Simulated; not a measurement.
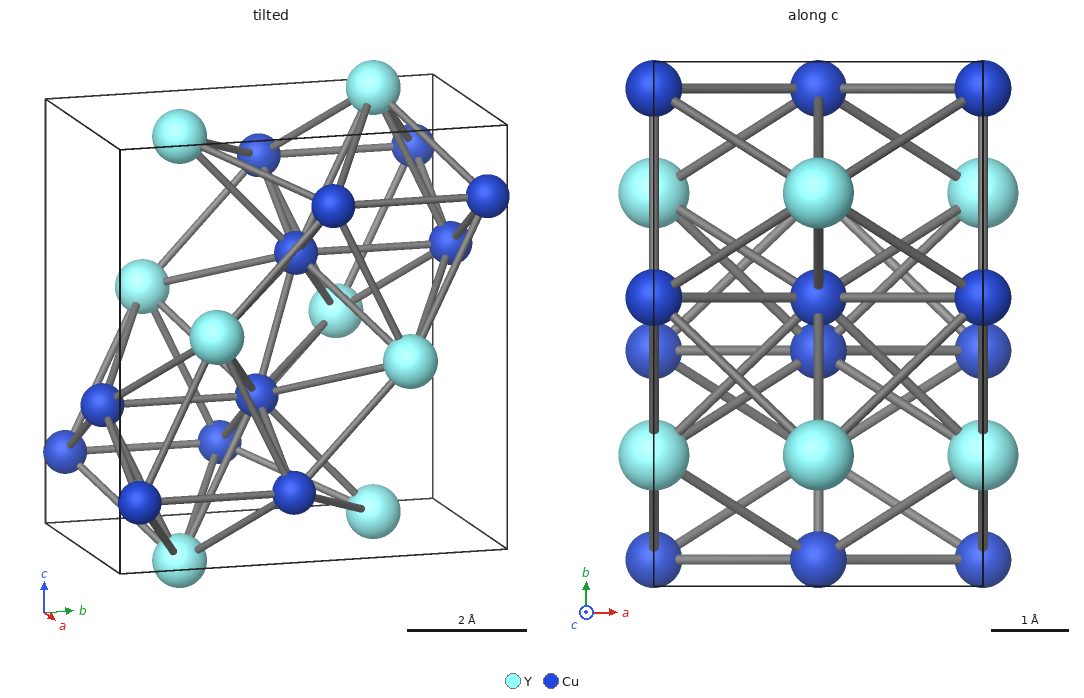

The crystal in a ball-and-stick representation, seen slightly off an axis and along the c axis. The conventional unit cell is drawn as a box.

YCu2, space group Imma (No. 74), a = 4.304 Å, b = 6.857 Å, c = 7.341 Å, α = 90.00°, β = 90.00°, γ = 90.00°. The structure was taken from a structure as deposited in the Crystallography Open Database. Earlier steps of the study may have refined or changed the cell and positions. The program was used for an electronic-structure calculation on it.

This one geometry was computed with an electronic-structure code (DFT, plane waves, PAW) at three levels of theory: r2SCAN, PBEsol and PBE.

Q: Which level gives the highest pressure at this volume, and what does that say about its equilibrium volume?

A: Highest: PBE (0.0 GPa), which points to the largest equilibrium volume. Lowest, with the smallest volume: PBEsol (-4.4 GPa). Levels within 0.5 GPa of each other can't be told apart.

Q: How does the band gap change with the level of theory?

A: All levels give a metal.

Q: Collect the results in a table.

A:
| level | cutoff (eV) | k-mesh of the run's cell | gap (eV) | pressure (GPa) |
| --- | --- | --- | --- | --- |
| r2SCAN | 500 | 10×10×10 | metal | -2.1 |
| PBEsol | 420 | 10×10×10 | metal | -4.4 |
| PBE | 420 | 10×10×10 | metal | 0.0 |

Gaps are taken on the k-mesh, the band path or extra points of each run.

Wall time of the runs with 6 atoms in the input: PBEsol single point, 3.7 min; PBE single point, 4.3 min; r2SCAN single point, 6.8 min. They ran on one thread (processor not recorded). Each time covers all that its run computed. The program was a development build.
